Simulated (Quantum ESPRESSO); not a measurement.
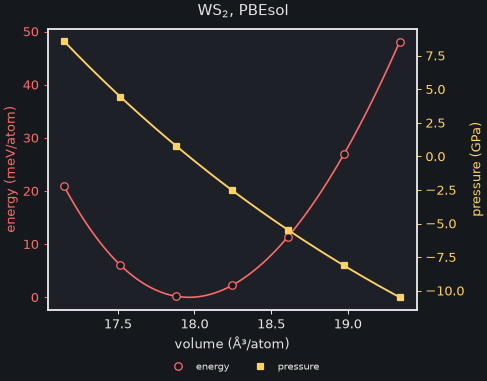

How it was computed, with Quantum ESPRESSO 7.5: plane-wave DFT, no spin polarisation; energies at scaled volumes of the given cell, shape and fractions fixed, counted from the fit's minimum, third-order Birch-Murnaghan fit. Level: PBEsol.

| setting | value |
| --- | --- |
| k mesh | 10×10×3 |
| occupations | Fermi–Dirac |
| smearing width | 0.05 eV |
| potentials | GBRV 1.5 PBEsol |
| wave cutoff | 761.9 eV |
| density cutoff | 6095 eV |

Cell as given: a = 3.180 Å, b = 3.180 Å, c = 12.500 Å, α = 90.00°, β = 90.00°, γ = 120.00°; 6 atoms.

**Figure.** Energy and pressure against volume for WS₂, space group P6_3/mmc (No. 194).

A third-order Birch–Murnaghan fit gives V0 = 17.96 Å³/atom, B0 = 167 GPa and B′ = 4.4. The energy is 20.85 meV/atom at volume 17.15 Å³/atom and 48.12 meV/atom at 19.34 Å³/atom; the lowest computed point is at volume 17.88 Å³/atom (0.20 meV/atom). The pressure falls from 8.56 GPa at volume 17.15 Å³/atom to −10.49 GPa at 19.34 Å³/atom, and changes sign near 17.97 Å³/atom.

Note: the atomic fractions, and in a volume scan the shape, are frozen while scaling, which makes layered, chain and framework solids too stiff.

Time and hardware: the PBEsol equation of state behind this (6 atoms in its input) took 9.9 min of wall time on 2 MPI ranks of Arm Neoverse V2. Launch command: `OMP_NUM_THREADS=1 mpirun -n 2 pw.x -nk 2 -in pw.in > pw.out`. The host was shared with other jobs.
